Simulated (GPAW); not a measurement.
# Hf (P-1) in GPAW: settings compared

One crystal, Hf, is run at these levels: PBE, RPBE; tasks: optical spectrum.

Everything below comes from runs of GPAW 26.7.0. Logs are shortened: lines on timing, memory, paths and dates and some standing lists are left out, and cuts for length are marked. The log counts tension as positive stress, the text compression.

## Step 1: The cell of the first run

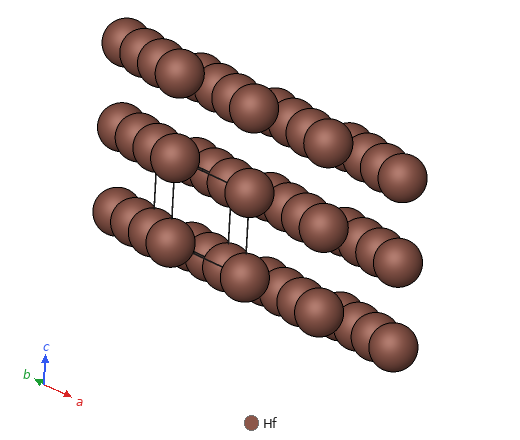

The structure, seen slightly off an axis (hafnium brown).

This isn't the form of Hf at room conditions, which is hcp.

## Step 2: Optical spectrum, PBE (cell sheared at random, sigma 0.06, atoms nudged by 0.01 Å)

The input, run.py:

```python
from ase.dft.bandgap import bandgap
from ase.io import read, write
from gpaw import GPAW, PW
from gpaw.response.df import DielectricFunction

atoms = read('POSCAR')

calc = GPAW(mode=PW(500),
            xc='PBE',
            kpts={'size': (9, 8, 8), 'gamma': True},
            occupations={'name': 'fermi-dirac', 'width': 0.05},
            nbands=14,
            convergence={'density': 1e-06},
            maxiter=150,
            txt='gpaw.txt')
atoms.calc = calc
energy = atoms.get_potential_energy()
calc.write('gs.gpw')
write('result.traj', atoms)
print(f'Energy: {energy:.6f} eV')
print('Fermi level:', round(calc.get_fermi_level(), 4), 'eV')
print(f'Gap: {bandgap(calc)[0]:.4f} eV, direct: {bandgap(calc, direct=True)[0]:.4f} eV')

dense = calc.fixed_density(kpts={'size': (13, 12, 12), 'gamma': True},
                           nbands=22, convergence={'bands': 16, 'eigenstates': 1e-7},
                           update_fermi_level=True, txt='dense.txt')
dense.write('dense.gpw', mode='all')

df = DielectricFunction('dense.gpw', frequencies={'type': 'nonlinear', 'domega0': 0.05, 'omega2': 10},
                        eta=0.1, ecut=50, nbands=16, rate='eta', txt='df.txt')
for direction in ['x', 'y', 'z']:
    df.get_dielectric_function(xc='RPA', direction=direction, filename=f'df_{direction}.csv')
```

The input, POSCAR:

```
Hf
1.0
   -1.6949996300      1.6521226200      1.6409087300
    1.8764833500     -1.6515503200      1.8218201500
    1.9410572400      1.8976079200     -1.6403364300
Hf
1
Direct
    0.0000000000      0.0000000000      0.0000000000
```

Potentials or basis: GPAW PAW data sets (gpaw-data 1.2.1), pw.

Launch:

```
> OMP_NUM_THREADS=1 python run.py
```

gpaw.txt:

```text
__  _  _
 | _ |_)|_||  |
 |__||  | ||/\| - 26.7.0

Input parameters:
  mode=PW(ecut=500.0),
  convergence={'density': 1e-06},
  kpts=MonkhorstPack(size=(9, 8, 8), gamma=True),
  maxiter=150,
  nbands=14,
  occupations=Occupations(name='fermi-dirac', width=0.05),
  xc=XC(name='PBE')

Diagonalizing LCAO Hamiltonian
Converting LCAO to pw mode

       Hf

Atoms  # Å, Bohr magnetons
|   | symbol |        x |        y |        z |    initial magnetic moments |
|---|--------|----------|----------|----------|-----------------------------|
| 0 |     Hf | 0.000000 | 0.000000 | 0.000000 | ( 0.0000,  0.0000,  0.0000) |

Unit cell  # Å
| periodic |         x |         y |         z |  lengths |     angles |
|----------|-----------|-----------|-----------|----------|------------|
|      yes | -1.695000 |  1.652123 |  1.640909 | 2.880124 | 104.642879 |
|      yes |  1.876483 | -1.651550 |  1.821820 | 3.093192 | 108.157475 |
|      yes |  1.941057 |  1.897608 | -1.640336 | 3.171644 | 109.131654 |

Number of symmetries: 2
Symmetry operations  # r_c * U_cc + t_c -> r_c
|   | kind |            matrix            |
|---|------|------------------------------|
| 0 |  E   |  1, 0, 0,  0, 1, 0,  0, 0, 1 |
| 1 |  i   | -1, 0, 0,  0,-1, 0,  0, 0,-1 |

BZ-sampling:
  Number of BZ points: 576
  Number of IBZ points: 290

  Monkhorst-Pack size: [9, 8, 8]
  Monkhorst-Pack shift: [0.0, 0.0625, 0.0625]

K-points  # in reciprocal-cell coordinates
|     |                                coordinates |     weight |
|-----|--------------------------------------------|------------|
|   0 | (  0.00000000,   0.00000000,   0.00000000) | 0.00173611 |
|   1 | (  0.00000000,   0.00000000,   0.12500000) | 0.00347222 |
|   2 | (  0.00000000,   0.00000000,   0.25000000) | 0.00347222 |
|   3 | (  0.00000000,   0.00000000,   0.37500000) | 0.00347222 |
|   4 | (  0.00000000,   0.00000000,   0.50000000) | 0.00173611 |
|   5 | (  0.00000000,   0.12500000,  -0.37500000) | 0.00347222 |
|   6 | (  0.00000000,   0.12500000,  -0.25000000) | 0.00347222 |
|   7 | (  0.00000000,   0.12500000,  -0.12500000) | 0.00347222 |
|   8 | (  0.00000000,   0.12500000,   0.00000000) | 0.00347222 |
|   9 | (  0.00000000,   0.12500000,   0.12500000) | 0.00347222 |
| ... |                                            |            |
| 289 | (  0.44444444,   0.50000000,   0.50000000) | 0.00347222 |

Plane wave coefficients: 605
Cutoff: 500.0 eV

Spin-components: 1 (collinear spins)
Bands:           14
Projectors:      6
Spin-degeneracy: 2
Datatype:        complex128

Parallelization:
  kpt:    1
  domain: 1
  band:   1

Density:
  Valence electrons: 12.0
  Components: 1
  Grid points: [15 16 18]
  Charge: 0.0  # |e|

Potential:
  Grid points: [15 16 18]

species:
  Hf:
    name:    Hafnium
    Z:       72.0
    valence: 12
    core:    60
    charge:  0.0  # [|e|]
    compensation charges:
      type: gauss
      rc: 0.41  # [Å]
      lmax: 2
    cutoffs:
      filter: 2.36  # [Å]
      core: 4.02  # [Å]
    projectors
    | kind |    occ | energy [eV] | rcut [Å] |
    |------|--------|-------------|----------|
    |   5s |  2.000 |     -66.831 |    1.397 |
    |   6s |  2.000 |      -5.097 |    1.397 |
    |   5p |  6.000 |     -35.599 |    1.307 |
    |   6p |  0.000 |      -1.401 |    1.307 |
    |   5d |  2.000 |      -2.699 |    1.334 |
    |    d |        |      24.513 |    1.334 |

    Using partial waves for Hf as LCAO basis

Reference energy: -409886.115275  # eV

eigensolver:
  PPCG
  Converge bands: occupied
  niter=2

density mixing:
  MSR1-Mixer
  Pratt-step length: 0.05
  Maximum mixing coefficient: 0.75
  Old densities: 10
  SVD Regularization: 0.005
  Good broyden scale: 1.0
  Trust region scale: 1.0
  Backstep threshold: 4.0
  History deletion threshold: 6.0
  Fourier metric: weight=20.0, sigma=0.015

occupation numbers:
  Fermi-Dirac:
    width: 0.0500  # eV

poisson solver:
  ecut: 4000.0  # eV

xc functional:
  name: PBE with 2 nearest neighbor stencil

convergence criteria:
- Maximum integral of absolute [dens]ity change: 1e-06 electrons / valence electron
- Maximum [total energy] change in last 3 cyles: 0.0005 eV / valence electron
- Maximum integral of absolute [eigenst]ate change: 4e-08 eV^2 / valence electron
maximum number of iterations: 150

SCF iterations
|iter     | |      energy | eigst |  dens |
|---------|-|-------------|-------|-------|
|iter:   1| |   -7.327594 | -0.26 |       |
|iter:   2| |   -7.311788 | -2.99 | -1.31 |
|iter:   3| |   -7.235319 | -1.97 | -1.34 |
|iter:   4| |   -7.239582 | -3.23 | -1.95 |
|iter:   5| |   -7.240669c| -4.48 | -2.38 |
|iter:   6| |   -7.240683c| -6.14 | -3.34 |
|iter:   7| |   -7.240684c| -7.68c| -4.17 |
|iter:   8| |   -7.240684c| -7.62c| -4.70 |
|iter:   9| |   -7.240684c| -8.38c| -5.75 |
|iter:  10| |   -7.240684c| -9.24c| -6.29c|

Converged in 10 steps
Energy contributions relative to reference atoms: (reference = -409886.115275)

Energy contributions:
  Kinetic:           4.167009
  Coulomb:          -3.998536
  Zero:             -0.495178
  External:          0.000000
  Xc:               -6.906592
  Entropy:          -0.014772
  Spinorbit:         0.000000
  ----------------------------
  Free energy:      -7.248070
  Extrapolated:     -7.240684

dipole moment: (-7.708081, -6.893307, -6.618082)  # |e|*Ang

Fermi level: 9.149
Eigenvalues  # (at kpt = [0.000, 0.000, 0.000])
| band index |      eig [eV] | occ [0-2] |
|------------|---------------|-----------|
|          0 |       -52.402 |     2.000 |
|          1 |       -21.001 |     2.000 |
|          2 |       -20.898 |     2.000 |
|          3 |       -20.702 |     2.000 |
|          4 |         2.302 |     2.000 |
|          5 |         9.555 |     0.001 |
|          6 |         9.923 |     0.000 |
|          7 |        11.978 |     0.000 |
|          8 |        13.342 |     0.000 |
|          9 |        14.047 |     0.000 |
|         10 |        20.871 |     0.000 |
|         11 |        22.825 |     0.000 |
|         12 |        23.770 |     0.000 |
|         13 |        30.189 |     0.000 |

No gap
No difference between direct/indirect transitions
# Writing to gs.gpw (mode='')
```

Run time: 3 min. Hardware: 1 thread of Arm Neoverse V1, shared host; peak memory 0.61 GiB.

Results:

```
Free energy            : -7.2481 eV
Band gap on the k mesh : none (metal or under the smearing width)
```

Dielectric function (mean over the directions given):
```csv
energy (eV),real part,imaginary part
0.41,-139.29,129.28
1.26,-19.42,18.67
2.30,0.81,8.93
3.30,1.35,11.02
4.30,-0.55,8.54
5.31,-1.17,7.60
6.31,-2.31,5.39
7.12,-1.65,4.34
8.16,-1.47,3.25
9.18,-1.80,3.40
10.16,-1.98,1.80
11.20,-1.00,1.38
12.19,-1.17,1.50
13.00,-1.02,0.87
14.10,-0.68,0.46
15.13,-0.35,0.29
16.21,-0.05,0.20
17.36,0.14,0.16
18.58,0.30,0.15
19.87,0.44,0.10
```

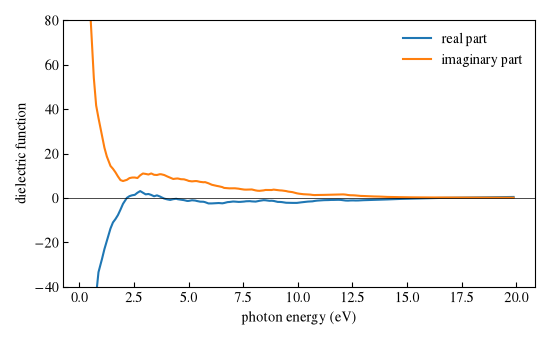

The dielectric function.

Caveat: the intraband term hangs on this k mesh; the long-wavelength limit can be off by several per cent where d states take part; independent-particle spectra lack excitons.

## Step 3: Optical spectrum, RPBE (cell sheared at random, sigma 0.06, atoms nudged by 0.01 Å)

Changes to run.py since step 2:

```diff
@@ -8,3 +8,3 @@
 calc = GPAW(mode=PW(500),
-            xc='PBE',
+            xc='RPBE',
             kpts={'size': (9, 8, 8), 'gamma': True},
```

POSCAR is that of step 2.

Potentials or basis: the program's PAW data sets (release 1.2.1) made for this functional, pw.

Launch:

```
> OMP_NUM_THREADS=1 python run.py
```

gpaw.txt:

```text
__  _  _
 | _ |_)|_||  |
 |__||  | ||/\| - 26.7.0

Input parameters:
  mode=PW(ecut=500.0),
  convergence={'density': 1e-06},
  kpts=MonkhorstPack(size=(9, 8, 8), gamma=True),
  maxiter=150,
  nbands=14,
  occupations=Occupations(name='fermi-dirac', width=0.05),
  xc=XC(name='RPBE')

Diagonalizing LCAO Hamiltonian
Converting LCAO to pw mode

       Hf

Atoms  # Å, Bohr magnetons
|   | symbol |        x |        y |        z |    initial magnetic moments |
|---|--------|----------|----------|----------|-----------------------------|
| 0 |     Hf | 0.000000 | 0.000000 | 0.000000 | ( 0.0000,  0.0000,  0.0000) |

Unit cell  # Å
| periodic |         x |         y |         z |  lengths |     angles |
|----------|-----------|-----------|-----------|----------|------------|
|      yes | -1.695000 |  1.652123 |  1.640909 | 2.880124 | 104.642879 |
|      yes |  1.876483 | -1.651550 |  1.821820 | 3.093192 | 108.157475 |
|      yes |  1.941057 |  1.897608 | -1.640336 | 3.171644 | 109.131654 |

Number of symmetries: 2
Symmetry operations  # r_c * U_cc + t_c -> r_c
|   | kind |            matrix            |
|---|------|------------------------------|
| 0 |  E   |  1, 0, 0,  0, 1, 0,  0, 0, 1 |
| 1 |  i   | -1, 0, 0,  0,-1, 0,  0, 0,-1 |

BZ-sampling:
  Number of BZ points: 576
  Number of IBZ points: 290

  Monkhorst-Pack size: [9, 8, 8]
  Monkhorst-Pack shift: [0.0, 0.0625, 0.0625]

K-points  # in reciprocal-cell coordinates
|     |                                coordinates |     weight |
|-----|--------------------------------------------|------------|
|   0 | (  0.00000000,   0.00000000,   0.00000000) | 0.00173611 |
|   1 | (  0.00000000,   0.00000000,   0.12500000) | 0.00347222 |
|   2 | (  0.00000000,   0.00000000,   0.25000000) | 0.00347222 |
|   3 | (  0.00000000,   0.00000000,   0.37500000) | 0.00347222 |
|   4 | (  0.00000000,   0.00000000,   0.50000000) | 0.00173611 |
|   5 | (  0.00000000,   0.12500000,  -0.37500000) | 0.00347222 |
|   6 | (  0.00000000,   0.12500000,  -0.25000000) | 0.00347222 |
|   7 | (  0.00000000,   0.12500000,  -0.12500000) | 0.00347222 |
|   8 | (  0.00000000,   0.12500000,   0.00000000) | 0.00347222 |
|   9 | (  0.00000000,   0.12500000,   0.12500000) | 0.00347222 |
| ... |                                            |            |
| 289 | (  0.44444444,   0.50000000,   0.50000000) | 0.00347222 |

Plane wave coefficients: 605
Cutoff: 500.0 eV

Spin-components: 1 (collinear spins)
Bands:           14
Projectors:      6
Spin-degeneracy: 2
Datatype:        complex128

Parallelization:
  kpt:    1
  domain: 1
  band:   1

Density:
  Valence electrons: 12.0
  Components: 1
  Grid points: [15 16 18]
  Charge: 0.0  # |e|

Potential:
  Grid points: [15 16 18]

species:
  Hf:
    name:    Hafnium
    Z:       72.0
    valence: 12
    core:    60
    charge:  0.0  # [|e|]
    compensation charges:
      type: gauss
      rc: 0.41  # [Å]
      lmax: 2
    cutoffs:
      filter: 2.36  # [Å]
      core: 4.02  # [Å]
    projectors
    | kind |    occ | energy [eV] | rcut [Å] |
    |------|--------|-------------|----------|
    |   5s |  2.000 |     -66.835 |    1.397 |
    |   6s |  2.000 |      -5.043 |    1.397 |
    |   5p |  6.000 |     -35.601 |    1.307 |
    |   6p |  0.000 |      -1.407 |    1.307 |
    |   5d |  2.000 |      -2.651 |    1.334 |
    |    d |        |      24.560 |    1.334 |

    Using partial waves for Hf as LCAO basis

Reference energy: -409898.923301  # eV

eigensolver:
  PPCG
  Converge bands: occupied
  niter=2

density mixing:
  MSR1-Mixer
  Pratt-step length: 0.05
  Maximum mixing coefficient: 0.75
  Old densities: 10
  SVD Regularization: 0.005
  Good broyden scale: 1.0
  Trust region scale: 1.0
  Backstep threshold: 4.0
  History deletion threshold: 6.0
  Fourier metric: weight=20.0, sigma=0.015

occupation numbers:
  Fermi-Dirac:
    width: 0.0500  # eV

poisson solver:
  ecut: 4000.0  # eV

xc functional:
  name: RPBE with 2 nearest neighbor stencil

convergence criteria:
- Maximum integral of absolute [dens]ity change: 1e-06 electrons / valence electron
- Maximum [total energy] change in last 3 cyles: 0.0005 eV / valence electron
- Maximum integral of absolute [eigenst]ate change: 4e-08 eV^2 / valence electron
maximum number of iterations: 150

SCF iterations
|iter     | |      energy | eigst |  dens |
|---------|-|-------------|-------|-------|
|iter:   1| |   -6.925293 | -0.26 |       |
|iter:   2| |   -6.909643 | -3.00 | -1.29 |
|iter:   3| |   -6.835102 | -1.94 | -1.32 |
|iter:   4| |   -6.840034 | -3.15 | -1.93 |
|iter:   5| |   -6.841243 | -4.32 | -2.36 |
|iter:   6| |   -6.841260c| -5.96 | -3.33 |
|iter:   7| |   -6.841260c| -7.48c| -4.12 |
|iter:   8| |   -6.841261c| -8.14c| -4.65 |
|iter:   9| |   -6.841261c| -9.52c| -5.75 |
|iter:  10| |   -6.841261c|-10.41c| -6.45c|

Converged in 10 steps
Energy contributions relative to reference atoms: (reference = -409898.923301)

Energy contributions:
  Kinetic:           5.606730
  Coulomb:          -5.318600
  Zero:             -0.507693
  External:          0.000000
  Xc:               -6.614455
  Entropy:          -0.014484
  Spinorbit:         0.000000
  ----------------------------
  Free energy:      -6.848503
  Extrapolated:     -6.841261

dipole moment: (-7.693925, -6.880648, -6.605927)  # |e|*Ang

Fermi level: 9.254
Eigenvalues  # (at kpt = [0.000, 0.000, 0.000])
| band index |      eig [eV] | occ [0-2] |
|------------|---------------|-----------|
|          0 |       -52.353 |     2.000 |
|          1 |       -20.943 |     2.000 |
|          2 |       -20.841 |     2.000 |
|          3 |       -20.649 |     2.000 |
|          4 |         2.401 |     2.000 |
|          5 |         9.679 |     0.000 |
|          6 |        10.050 |     0.000 |
|          7 |        12.113 |     0.000 |
|          8 |        13.460 |     0.000 |
|          9 |        14.170 |     0.000 |
|         10 |        20.938 |     0.000 |
|         11 |        22.904 |     0.000 |
|         12 |        23.848 |     0.000 |
|         13 |        30.329 |     0.000 |

No gap
No difference between direct/indirect transitions
# Writing to gs.gpw (mode='')
```

Wall time 3.1 min (1 thread of Arm Neoverse V1, shared host); peak memory 0.61 GiB.

What came out:

| Property | Result |
| --- | --- |
| Free energy | -6.8485 eV |
| Band gap on the k mesh | none (metal or under the smearing width) |

Dielectric function (mean over the directions given):
```csv
energy (eV),real part,imaginary part
0.41,-140.70,128.76
0.77,-43.81,41.00
1.26,-18.96,18.52
1.77,-7.65,9.49
2.30,0.82,8.83
2.79,3.13,10.10
3.17,1.82,10.38
3.69,0.63,10.59
4.16,-0.80,8.94
4.65,-0.67,8.31
5.16,-0.97,7.28
5.68,-1.60,7.01
6.07,-2.38,5.97
6.55,-2.27,4.95
7.04,-1.60,4.27
7.55,-1.62,3.81
8.07,-1.62,3.52
8.43,-0.96,3.31
8.89,-1.23,3.73
9.47,-2.07,3.24
9.96,-2.26,2.19
10.46,-1.68,1.60
10.88,-1.23,1.36
11.31,-1.00,1.43
11.85,-0.88,1.52
12.30,-1.24,1.33
12.77,-1.17,0.99
13.36,-0.91,0.70
13.72,-0.82,0.60
14.22,-0.63,0.43
14.73,-0.44,0.36
15.26,-0.31,0.26
15.80,-0.16,0.24
16.36,-0.02,0.21
16.78,0.04,0.19
17.36,0.14,0.16
17.96,0.24,0.16
18.58,0.30,0.15
19.22,0.36,0.11
19.87,0.44,0.10
```

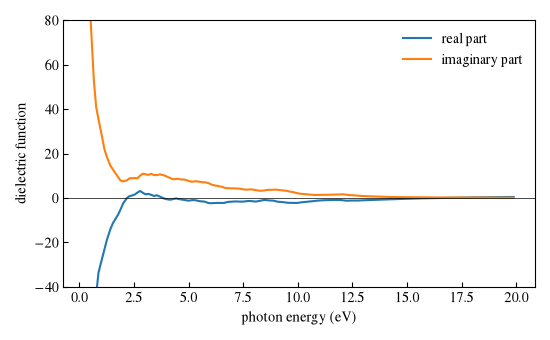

The dielectric function.

Caveat: the intraband term hangs on this k mesh; the long-wavelength limit can be off by several per cent where d states take part; independent-particle spectra lack excitons. The run has no spin-orbit coupling, so splittings on Hf are missing.
